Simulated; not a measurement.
System: AlNi3.

Input file:

```
crystal:
  lattice:
    - [5.0091156652, 0.0, 0.0]
    - [-2.5045578326, 4.3380214166, 0.0]
    - [0.0, 0.0, 4.04025638]
  atoms:
    - { symbol: Al, position: [0.66666667, 0.33333333, 0.25] }
    - { symbol: Al, position: [0.33333333, 0.66666667, 0.75] }
    - { symbol: Ni, position: [0.32852, 0.16426, 0.75], spin: -0.2 }
    - { symbol: Ni, position: [0.83574, 0.16426, 0.75], spin: -0.2 }
    - { symbol: Ni, position: [0.83574, 0.67148, 0.75], spin: -0.2 }
    - { symbol: Ni, position: [0.67148, 0.83574, 0.25], spin: -0.2 }
    - { symbol: Ni, position: [0.16426, 0.83574, 0.25], spin: -0.2 }
    - { symbol: Ni, position: [0.16426, 0.32852, 0.25], spin: -0.2 }
basis:
  ecutwfc: 420
kpoints:
  mp_grid: { grid: [12, 12, 10] }
hamiltonian:
  xc: pbesol
scf:
  occupations: { method: gaussian, width: 0.1 }
output:
  forces: true
  stress: true
  eigenvalues: true
  populations: true
  write_density: true
  write_potential: true
  elf: true
  volumetric_format: npy
magnetization:
  spin_polarized: true
```

Command:

```sh
dft run input.yaml --threads 2 --pin off --max-ram 5120MiB --backend cpu --events-out ev --progress --plain --runs-dir out
```

Below, planes, directions and counts refer to the conventional cell (a = 5.01 Å, b = 5.01 Å, c = 4.04 Å, α = 90.00°, β = 90.00°, γ = 120.00°).

Space group P6₃/mmc; a cell that goes back to a database of computed crystals (as listed there, or changed since), not necessarily the ambient phase; spin-polarised.

Level of theory: DFT PBEsol, scalar-relativistic, plane waves, PAW.

> What will maps of the valence pseudo-density and electron localisation function show?

Ni–Ni (2.47 Å): ρ is about 0.34 e/Å³ halfway; the ELF is about 0.25 at the midpoint (no shared electron pair shows on this line).
Al–Ni (2.50 Å): ρ is about 0.3 e/Å³ halfway; the ELF is about 0.40 at the midpoint.
Ni–Ni (2.54 Å): ρ is about 0.34 e/Å³ halfway; the ELF is about 0.30 at the midpoint; no localised pair shows between them.

> Does the calculation give a band gap?

It is gapless in this calculation (a metal or semimetal).

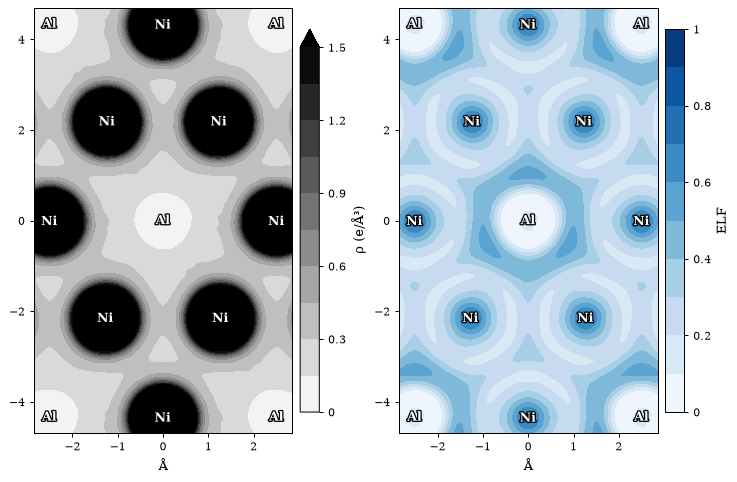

Computed valence pseudo-density and electron localisation function on the (001) plane of the conventional cell, in this order. 

In a PAW calculation such maps are meaningful between the atoms, not at the nuclei.

Time and hardware: the PBEsol single point behind this (8 atoms in its input) took 94 s of wall time on 2 threads of Intel Xeon Platinum 8488C (Sapphire Rapids), with a peak memory of 1.1 GiB. The host was shared, and the program was a development build.
